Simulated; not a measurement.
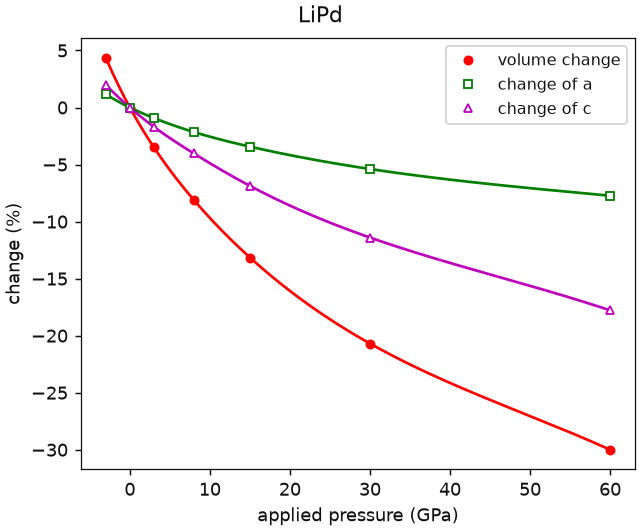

Figure. Volume change, change of a and change of c against applied pressure for LiPd, space group P-6m2 (No. 187).

The change of b equals the change of a.

The volume change falls from 4.35 % at applied pressure −3 GPa to −30.00 % at 60 GPa. The change of a falls from 1.16 % at applied pressure −3 GPa to −7.73 % at 60 GPa. The change of c falls from 1.98 % at applied pressure −3 GPa to −17.78 % at 60 GPa. The solid is metallic at every point.

Calculation: volume, enthalpy and cell of a crystal along a series of hydrostatic pressures at zero temperature, keeping its symmetry; changes are against the given cell; the k mesh follows the cell and the gap; plane waves with PAW datasets, Γ-centred k mesh. Level: PBE, no spin polarisation.

wave cutoff 420 eV; occupations Gaussian; k mesh at zero pressure 18×18×10; smearing width at zero pressure 0.1 eV.

Cell as given: a = 2.798 Å, b = 2.798 Å, c = 4.162 Å, α = 90.00°, β = 90.00°, γ = 120.00°; 2 atoms.

Time and hardware: 7 timed runs behind this (inputs of 2 atoms) took 22 to 45 s of wall time each (median 32 s), on one thread of Intel Xeon 6975P-C (Granite Rapids), where recorded. Of these: PBE cell relaxation, 22 s. Some hosts were shared with other jobs. The program was a development build.
